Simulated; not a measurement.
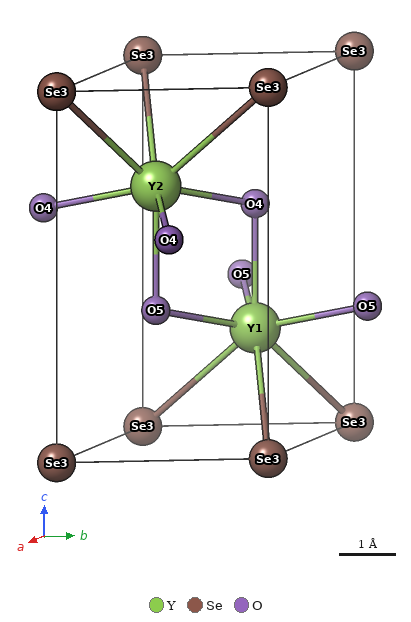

**Figure 1.** The structure (ball-and-stick view of the cell of the calculation, seen slightly off an axis; bonded neighbours outside the cell are drawn too; atoms are numbered from 1 in the order of the input).

**Y2SeO2 (charge −0.1): single-point calculation**

System: Y2SeO2 (P-3m1, 5 atoms in the cell, total charge −0.1).
Method: DFT PBE, scalar-relativistic, plane waves, PAW, no spin polarisation.

The structure derives from a Materials Project entry. It belongs to a series of runs on one base structure; here: input drawn at random. Figures and captions count atoms from 1; the log counts them from 0 in places.

## Input
```yaml
crystal:
  lattice:
    - [3.8305997864, 0.0, 0.0]
    - [-1.9152998932, 3.3173967267, 0.0]
    - [0.0, 0.0, 6.7994962]
  atoms:
    - { symbol: "Y", position: [0.3333333333, 0.6666666667, 0.29100557] }
    - { symbol: "Y", position: [0.6666666667, 0.3333333333, 0.70899443] }
    - { symbol: Se, position: [0.0, 0.0, 0.0] }
    - { symbol: O, position: [0.3333333333, 0.6666666667, 0.62565032] }
    - { symbol: O, position: [0.6666666667, 0.3333333333, 0.37434968] }
total_charge: -0.1
basis:
  ecutwfc: 420
kpoints:
  mp_grid: { grid: [6, 6, 2] }
hamiltonian:
  xc: pbe
scf:
  occupations: { method: gaussian, width: 0.1 }
output:
  forces: true
  stress: true
  eigenvalues: true
```

Machine: 1 thread of an x86-64 CPU, shared host.

Launched with:
```bash
dft run input.yaml --threads 1 --pin off --max-ram 1331MiB --backend cpu --events-out ev --progress --plain --runs-dir out
```

## Log
```
Engine: dft, x86_64-unknown-linux-gnu
Pseudopotentials: kind: paw
Pseudopotential: Y, paw, valence charge 11, recommended cutoff 420 eV (normal), Y.paw
Pseudopotential: Se, paw, valence charge 16, recommended cutoff 420 eV (normal), Se.paw
Pseudopotential: O, paw, valence charge 6, recommended cutoff 420 eV (normal), O.paw
Functional definition: PBE
  parameter kappa = 0.804
  parameter beta = 0.06672455060314922
  exchange = pbe_x(kappa = kappa, mu = beta*pi^2/3)
  correlation = pbe_c(beta = beta)
Crystal: 5 atoms, lattice volume = 86.405 Å³
Basis set: ecut = 420 eV, 1667 PW (Γ), exchange–correlation on 54×54×96 points (8 copies of the dense FFT grid, shifted against one another)
Bands: 31, of which v1, the nominal top of the filled ones, is band 25 counted from 1 (24 counted from 0)
Symmetry: 12 space group operations
Space group: P-3m1 (ITA 164), of the structure as read, at distance tolerance 4.4e-5 Å
k-points: 14 of 72
Non-local potential: Y, projectors of the file, l = 0: 3, l = 1: 2, l = 2: 2, l = 3: 1
Non-local potential: Se, projectors of the file, l = 0: 2, l = 1: 2, l = 2: 3, l = 3: 1
Non-local potential: O, projectors of the file, l = 0: 2, l = 1: 2, l = 2: 1
PAW form: soft (Blöchl's): semilocal exchange-correlation on the pseudo side does not see the compensation charge
PAW one-centre angular grid: Y, 590 points (default); XC on 64 Gauss nodes
PAW one-centre angular grid: Se, 590 points (default); XC on 64 Gauss nodes
PAW one-centre angular grid: O, 110 points (default); XC on 64 Gauss nodes
Initial density: superposition of atomic densities (neutral atoms scaled as one to the charged cell's electrons: chi_scale 0, normalization atom), corrected by the library's trained network
Initial wavefunctions: pseudopotential atomic-orbital guess
Functional: x = pbe(κ = 0.804, μ = 0.2195149727645171), c = pbe(β = 0.06672455060314922)
SCF iter   1: F=—  HF=-14310.646606 eV  |F-HF|=—  |Δ(HF+E_count)|=         —  Δρ=5.56e-3  dr2=3.70e-2  ethr=1.77e-3  ⟨swp⟩=5.4  Hψ=1641  notcnv=0
preconditioner: auto → LDOS  [insulator: Δε(μ)=0.294 eV  Ē_g=10.327 eV  σ=0.100 eV  W_gap=0.94  n_scr=22 (ndim 8)  ℏωp=19.6 eV  f_vac=0.018  D(μ)=0.50/eV (n_scr^D=2)  ε∞_Penn≈4.6  β→1.0]
SCF iter   2: F=—  HF=-14310.644142 eV  |F-HF|=—  |Δ(HF+E_count)|=   2.46e-3  Δρ=5.75e-3  dr2=3.32e-2  ethr=7.38e-5  ⟨swp⟩=2.4  Hψ=912  notcnv=0  defer=17
SCF iter   3: F=—  HF=-14310.633645 eV  |F-HF|=—  |Δ(HF+E_count)|=   1.05e-2  Δρ=8.36e-4  dr2=8.76e-4  ethr=6.62e-5  ⟨swp⟩=2.4  Hψ=699  notcnv=0  defer=17
SCF iter   4: F=—  HF=-14310.633610 eV  |F-HF|=—  |Δ(HF+E_count)|=   3.47e-5  Δρ=2.00e-4  dr2=6.09e-5  ethr=1.75e-6  ⟨swp⟩=2.0  Hψ=765  notcnv=0  defer=5
automatic band count: iteration 4 solves 30 bands in place of 31: the levels show a gap, and the empty bands left out lie too high to hold charge; the band table lists the bands solved (type scf.n_extra_bands for more)
SCF iter   5: F=—  HF=-14310.633520 eV  |F-HF|=—  |Δ(HF+E_count)|=   9.00e-5  Δρ=7.23e-5  dr2=7.04e-6  ethr=1.22e-7  ⟨swp⟩=2.0  Hψ=757  notcnv=0  defer=5
SCF iter   6: F=—  HF=-14310.633529 eV  |F-HF|=—  |Δ(HF+E_count)|=   9.03e-6  Δρ=6.02e-5  dr2=3.66e-6  ethr=1.41e-8  ⟨swp⟩=2.0  Hψ=768  notcnv=0  defer=5
SCF iter   7: F=—  HF=-14310.633529 eV  |F-HF|=—  |Δ(HF+E_count)|=   5.96e-7  Δρ=1.23e-5  dr2=1.19e-7  ethr=7.31e-9  ⟨swp⟩=2.1  Hψ=611  notcnv=0  defer=5
SCF iter   8: F=-14310.633529 eV  HF=-14310.633529 eV  |F-HF|=1.70e-8  |Δ(HF+E_count)|=   3.54e-8  Δρ=3.11e-6  dr2=6.00e-9  ethr=2.00e-10  ⟨swp⟩=5.9  Hψ=1400  notcnv=0
SCF 1 converged in 8 iterations: F = -14310.633529 eV  dr2 = 6.00e-9
  greatest PAW one-centre occupation: 1.000 electrons in one spin orbital (limit 2), on the Se atom at site 2 (counted from 0), in its partial waves of l = 2
SCF converged after 8 iterations
Free energy (F): -14310.633529 eV
Harris-Foulkes:  -14310.633529 eV  (|F-HF|=1.70e-8)
Internal energy: -14310.630988 eV  (E = F + TS)
E sigma→0 (E₀):  -14310.632258 eV
Entropy (-TS):   -0.002541 eV (-0.508 meV/atom)
Fermi energy:    12.870762 eV
--- Per-component energies (eV) ---
  E_band       = -512.606152
  E_kinetic    = 1086.850899
  E_local      = -4029.592227  (includes V_loc(G=0)·N_el)
  E_nonlocal   = -402.074064
  E_hartree    = 1741.275825
  E_xc         = -605.070295
  E_vxc        = -693.407642  (∫ρ·V_xc dr)
  E_paw        = -7877.090696  (= ΣΔE_a)
  E_vpaw       = 43.061384  (= ΣTr[D̂ρ^β])
  E_aug_tail   = 0.004297  (compensation charges beyond the density's cutoff)
  E_ewald      = -4224.934726
  E_smearing   = -0.002541  (= −TS)
  E_closure    = 0.000000  (closes the sum)
  E_deformation_potential = -1.841241  (in the stress; not in F)
  Σ components = -14310.633529   (vs F -14310.633529, Δ=0.00e0)
--- Forces (eV/Å), atoms counted from 1 ---
  atom   1  Y      0.00000000    -0.00000000     0.14479915
  atom   2  Y      0.00000000     0.00000000    -0.14479915
  atom   3  Se     0.00000000     0.00000000     0.00000000
  atom   4  O      0.00000000    -0.00000000     0.09906928
  atom   5  O     -0.00000000     0.00000000    -0.09906928
  max |Σ_I F_I| component: 2.78e-17 eV/Å
--- Stress (GPa, compression-positive) ---
        0.696766      -0.000000      -0.000000
        0.000000       0.696766       0.000000
       -0.000000      -0.000000       0.883606
  P = ⅓ Tr σ = 0.7590 GPa (7.590 kbar)
--- Band table (eV; the first three rows and the last of 14) ---
  k-point 0: bands = ["-35.8386", "-35.8356", "-35.8356", "-35.8085", "-35.8085", "-31.1877", "-31.1405", "-11.7991", "-11.1387", "-11.1387", "-11.0788", "-11.0681", "-11.0681", "-6.9292", "-6.8844", "-1.6514", "6.2974", "6.2974", "6.3941", "6.5875", "6.7683", "6.7683", "9.4110", "10.1639", "10.1639", "12.6963", "14.0006", "14.0006", "14.6610", "15.4277"]
  k-point 1: bands = ["-35.8386", "-35.8356", "-35.8356", "-35.8085", "-35.8085", "-31.1860", "-31.1423", "-11.7520", "-11.1467", "-11.1379", "-11.1379", "-11.0688", "-11.0688", "-6.9307", "-6.8242", "-1.7444", "6.0766", "6.2013", "6.2013", "6.8590", "6.8590", "8.0108", "8.0462", "10.2534", "10.2534", "13.4394", "14.2970", "14.4806", "14.4806", "14.6582"]
  k-point 2: bands = ["-35.8385", "-35.8357", "-35.8356", "-35.8085", "-35.8084", "-31.1781", "-31.1364", "-11.8050", "-11.3508", "-11.1756", "-11.1657", "-11.0830", "-11.0646", "-6.7547", "-6.7105", "-1.5764", "5.8017", "6.3880", "6.4147", "6.8042", "7.0510", "7.3125", "8.9946", "9.2488", "9.8310", "13.2795", "14.1276", "14.5076", "15.1299", "15.1912"]
  k-point 13: bands = ["-35.8383", "-35.8359", "-35.8359", "-35.8082", "-35.8082", "-31.1330", "-31.1330", "-11.8914", "-11.8914", "-11.3786", "-11.2754", "-11.1433", "-11.1433", "-6.2342", "-6.2342", "-1.1665", "6.0742", "6.0742", "6.3286", "7.3714", "7.3714", "7.8330", "8.2279", "8.5929", "8.5929", "13.1334", "13.6516", "14.8442", "14.8442", "15.9623"]
```

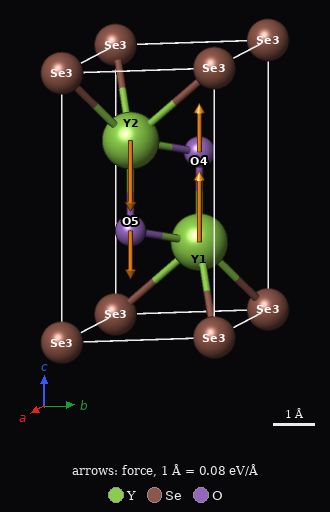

**Figure 2.** Forces on the atoms as orange arrows (ball-and-stick view of the cell of the calculation, seen slightly off an axis; atoms are numbered from 1 in the order of the input). The largest act on Y1, Y2 (0.14 eV/Å); O4, O5 (0.10 eV/Å). The geometry is not a stationary point of this energy.

## Summary

| quantity | value |
| --- | --- |
| outcome | converged |
| space group (tolerance 0.01 Å) | P-3m1 (164) |
| electrons treated | 50.100 |
| free energy | −14310.6335 eV |
| Fermi energy | 12.871 eV |
| gap on the k-point mesh | none (metallic) |
| pressure | 0.76 GPa |
| largest force (length of the vector) | 0.145 eV/Å |
| wall time | 5.4 s |
| peak memory | 0.38 GiB |
